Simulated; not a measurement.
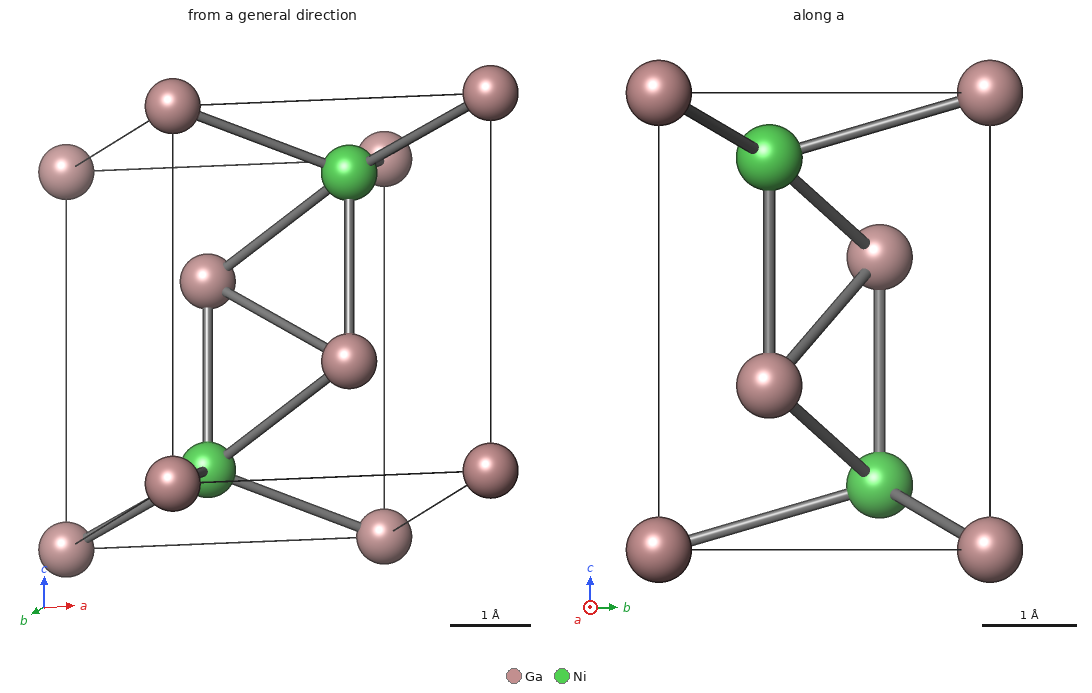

Ball-and-stick drawing of the structure, looking from a general direction and along the a axis. The lines enclose the conventional unit cell; boundary atoms appear with their images.

Cell parameters: a = 4.089 Å, b = 4.089 Å, c = 4.886 Å, α = 90.00°, β = 90.00°, γ = 120.00°.

What composition does the cell have?

Answer. Ga3Ni2. The cell holds 3 Ga, 2 Ni, counting shared atoms by their share.

Name the space group.

Answer. P-3m1 (No. 164), with Ga on 2d, Ga on 1a and Ni on 2d.

The structure comes from a structure listed in the Materials Project. The geometry comes from a coarse first relaxation with DFT PBE, scalar-relativistic, plane waves, PAW.

Cost: the PBE cell relaxation behind this (5 atoms in its input) took 19 s (wall time) on one thread of Arm Neoverse V2, with a peak memory of 0.38 GiB. The host was shared, so the time is rough. The program was a development build.
